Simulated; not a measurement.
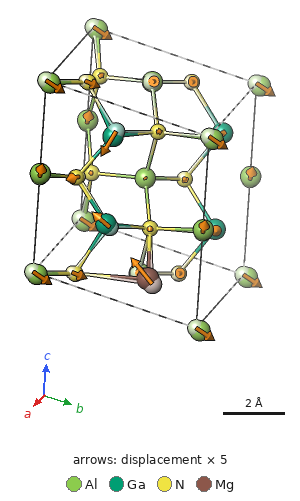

A relaxation of a defect cell of composition MgAl4Ga4N8 (cell charge +2). The starting structure is drawn faded, the final one solid; orange arrows show the displacements, magnified 5 times.

A ball-and-stick model of the cell of the calculation, seen slightly off an axis.

Case: Mg interstitial, charge +2, atoms relaxed.

Level of theory: DFT PBE, scalar-relativistic, plane waves, PAW. (plane-wave cutoff 420 eV; k-point mesh 2 × 2 × 2; occupations gaussian; smearing width 0.02 eV; mesh shifted by (0.5, 0.5, 0.5); no spin polarisation; atoms relaxed in a fixed cell; force threshold 0.02 eV/Å; at most 60 steps)

Q: What happened in the run?

A: The largest move is that of the Mg atom, 0.23 Å along [−1 −2 1]. By element the largest moves are Mg 0.23 Å, Ga 0.20 Å, Al 0.16 Å, N 0.13 Å. The lattice vectors keep their values. Among the contacts that change: Al–Mg 2.128 → 2.510 Å, Mg–N 2.674 → 2.402 Å, Ga–Mg 2.074 → 2.302 Å, Ga–Mg 2.066 → 2.267 Å. Bond angles that change, for instance: Ga–N–Ga 108.8° → 123.3°, Ga–N–Ga 108.8° → 120.4°, N–Mg–N 153.1° → 163.8°. The energy falls by 3.154 eV per cell of the calculation in 5 geometry steps. The largest force component goes from 5.7 to 0.003 eV/Å.

Limits of the set-up: the periodic images lie only 6.0 Å apart, so the values are limited by the cell's size; the cell is charged, on a uniform background, and energies carry no finite-size correction.

Timing: the PBE relaxation behind this (17 atoms in its input) took 8 s of wall time on 4 threads of Intel Xeon 6975P-C (Granite Rapids), with a peak memory of 0.63 GiB. Command: `dft run input.yaml --threads 4 --pin off --max-ram 8192MiB --backend cpu --events-out ev --progress --plain --runs-dir out`. The host was shared, and the program was a development build.
